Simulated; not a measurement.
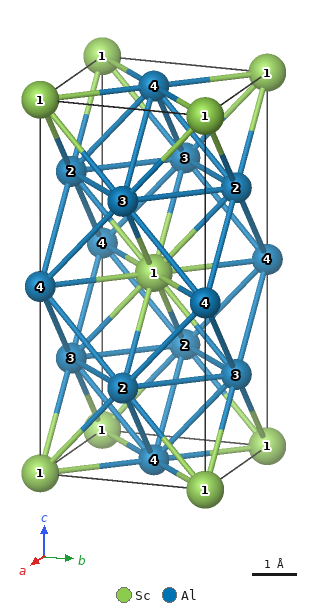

Reference structure: a symmetric starting cell of ScAl3. The picture is a ball-and-stick view of the conventional cell (2 times the calculation's cell), seen slightly off an axis. Lengths and directions refer to the drawn axes.

The calculation used DFT PBE, scalar-relativistic, plane waves, PAW. (plane-wave cutoff 420 eV; k-point mesh 14 × 14 × 14; occupations gaussian; smearing width 0.1 eV; no spin polarisation)

Now this is done to it. The cell is strained by +2.8 % along c and +4.3 % across it (volume +11.7 %), the atoms keeping their fractional coordinates. No relaxation follows. The starting cell wasn't computed here and needn't be at equilibrium, so the pressure needn't be due to the change alone.

**What is the effect?**

Among the bonded contacts that change: Al–Al 2.847 → 2.968 Å, Al–Sc 2.847 → 2.968 Å, Al–Sc 2.990 → 3.094 Å, Al–Al 2.990 → 3.094 Å. The space group stays I4/mmm (No. 139). The pressure is −7.5 GPa (not all of it need come from the change, since the unchanged cell can be under pressure at this level too). The principal stresses (compression positive) are −6.4 GPa along c and −8.1 GPa across it. All forces vanish by symmetry.

Drawn alike, the variant:

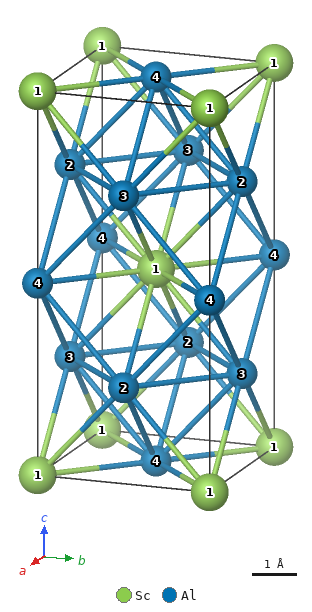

Cost: the PBE single point behind this (4 atoms in its input) took 50 s (wall time) on one thread (processor not recorded). Launch command: `dft run input.yaml --threads 1 --pin off --max-ram 1331MiB --backend cpu --events-out ev --progress --plain --runs-dir out`. The program was a development build.
